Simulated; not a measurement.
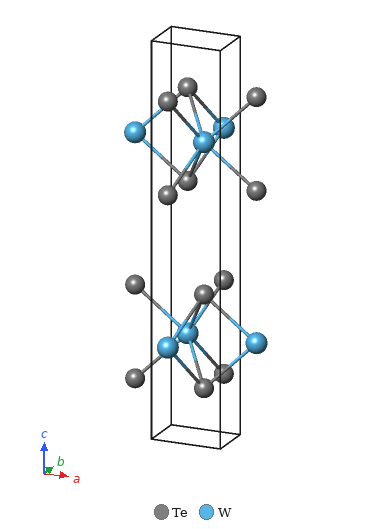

We look at a ball-and-stick model of the crystal slightly off an axis. One simulation cell is framed, with atoms on its boundary repeated. Atoms outside the box are added where they are bonded to one inside.

Full input:
```yaml
crystal:
  lattice:
    - [3.5594658119, 0.0, 0.0]
    - [-1.779732906, 3.082587817, 0.0]
    - [0.0, 0.0, 15.419886841]
  atoms:
    - { symbol: Te, position: [0.3333333333, 0.6666666667, 0.8676424843] }
    - { symbol: Te, position: [0.6666666667, 0.3333333333, 0.1323575157] }
    - { symbol: Te, position: [0.6666666667, 0.3333333333, 0.3676424843] }
    - { symbol: Te, position: [0.3333333333, 0.6666666667, 0.6323575157] }
    - { symbol: W, position: [0.3333333333, 0.6666666667, 0.25] }
    - { symbol: W, position: [0.6666666667, 0.3333333333, 0.75] }
basis:
  ecutwfc: 420
kpoints:
  mp_grid: { grid: [12, 12, 2] }
  band_path:
    path:
      - [[0.0, 0.0, 0.0], [0.5, 0.0, 0.0], [0.33333333, 0.33333333, 0.0], [0.0, 0.0, 0.0], [0.0, 0.0, 0.5], [0.5, 0.0, 0.5], [0.33333333, 0.33333333, 0.5], [0.0, 0.0, 0.5]]
      - [[0.5, 0.0, 0.5], [0.5, 0.0, 0.0]]
      - [[0.33333333, 0.33333333, 0.5], [0.33333333, 0.33333333, 0.0]]
    npoints: 14
hamiltonian:
  xc: pbe
scf:
  occupations: { method: gaussian, width: 0.02 }
  n_extra_bands: 15
output:
  forces: true
  stress: true
  eigenvalues: true
  populations: true
  dos: { projected: true, de: 0.02, nscf_kmesh: { grid: [18, 18, 3] } }
  bader: true
  write_density: true
  write_potential: true
  elf: true
  volumetric_format: npy
```
Run as:
```sh
dft run input.yaml --threads 1 --pin off --max-ram 2560MiB --backend cpu --events-out ev --progress --plain --runs-dir out
```

Electronic-structure method: unnamed code, DFT PBE, scalar-relativistic, plane waves, PAW. Parameters: a 420 eV plane-wave basis, 12×12×2 k-mesh, Gaussian smearing of 0.02 eV, no spin polarisation.

Give the Bader charge of each element.

Te -0.33 e; W +0.66 e.

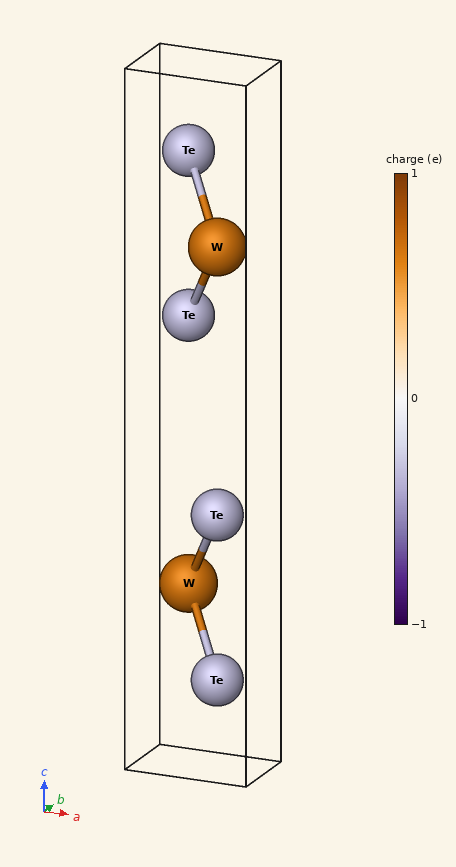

The atoms coloured by those charges.

It derives from a structure listed in the Materials Project. Earlier steps of the study may have refined or changed the cell and positions. It was run through an electronic-structure code as a DFT input.

Run time: the PBE single point behind this (6 atoms in its input) needed 90 s (wall time) on one thread of Intel Xeon 6975P-C (Granite Rapids), with a peak memory of 0.97 GiB. The host was shared, and the program was a development build.
